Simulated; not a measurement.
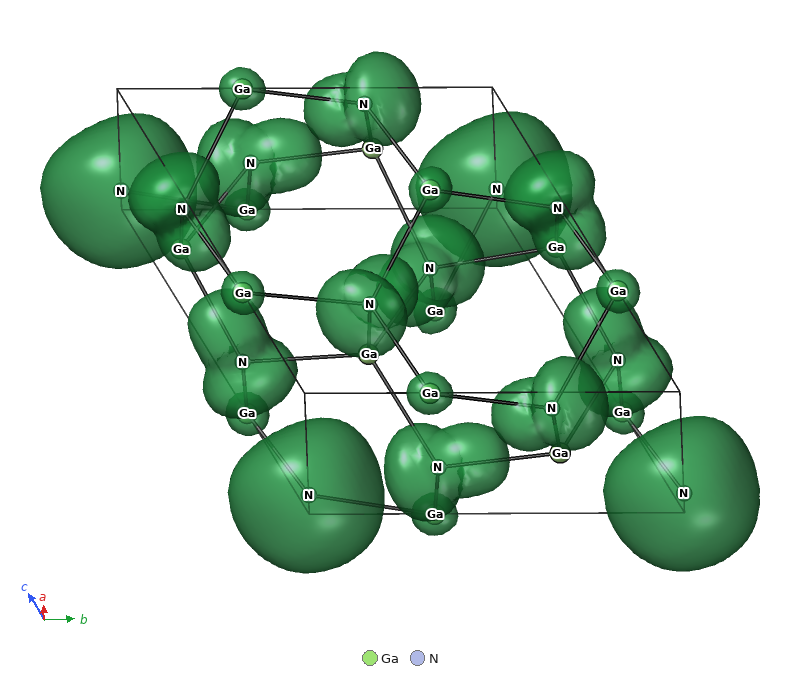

Ga$_{6}$N$_{7}$ (cell with a defect). Isosurfaces of the spin density at +0.03 (green) and −0.03 e/Å³ (red), seen at an oblique angle. Sticks mark near contacts.

Spin-polarised.

These are results of DFT PBE, scalar-relativistic, plane waves, PAW, not measurements.

In a PAW calculation such maps are meaningful between the atoms, not at the nuclei.

Q: Which atoms carry the moments, and with what signs?

A: The largest spin moments sit on N: +1.4 μB in one cell of 13 atoms, with smaller moments on other sites: N (up to +0.18 μB): with much of the spin spread outside that site. The cell of the calculation (13 atoms) carries 3.0 μB of net spin moment. Only one sign reaches the isovalue.

Time and hardware: a run of the PBE relaxation behind this (13 atoms in its input) took 41 s of wall time on 4 threads of Intel Xeon Platinum 8488C (Sapphire Rapids), with a peak memory of 0.7 GiB. The host was shared, and the program was a development build.
